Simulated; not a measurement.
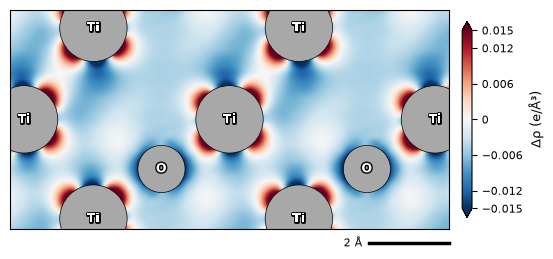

Ti$_{6}$O. Difference of the valence pseudo-densities of two functionals at the same geometry, on the (100) plane of the calculation cell: one of PBE and PBE+U less the other.

Space group P-31m; a structure taken from a database or generated by program, which may or may not match a known phase; computed without spin polarisation.

Both computed with an electronic-structure code (plane waves, PAW), on the same k-point mesh. Grey discs cover the atomic cores.

```xyz
7
Lattice="5.1143 0.0000 0.0000 -2.5572 4.4291 0.0000 0.0000 0.0000 4.7492" Properties=species:S:1:pos:R:3 pbc="T T T"
Ti    1.6939    0.0000    1.2356
Ti   -0.8469    1.4669    1.2356
Ti    1.7102    2.9622    1.2356
Ti   -1.7102    2.9622    3.5135
Ti    3.4205    0.0000    3.5135
Ti    0.8469    1.4669    3.5135
O     0.0000    0.0000    0.0000
```

> Which was subtracted from which, and what does the map show?

It is PBE less PBE+U. Against PBE+U, PBE gives less density around O (−0.008 e/Å³ on average at 0.7 Å from the nucleus), less density in the space between the atoms (−0.004 e/Å³ on average) and a change of +0.005 e/Å³ at the midpoint of Ti–O.

Wall time of the runs with 7 atoms in the input: PBE cell relaxation, 49 s; PBE+U single point, 1.7 min. They ran on one thread of AMD EPYC 9R45 (Zen 5). The times give a sense of scale, and aren't a controlled comparison. The hosts were shared, so the times are rough. The program was a development build.
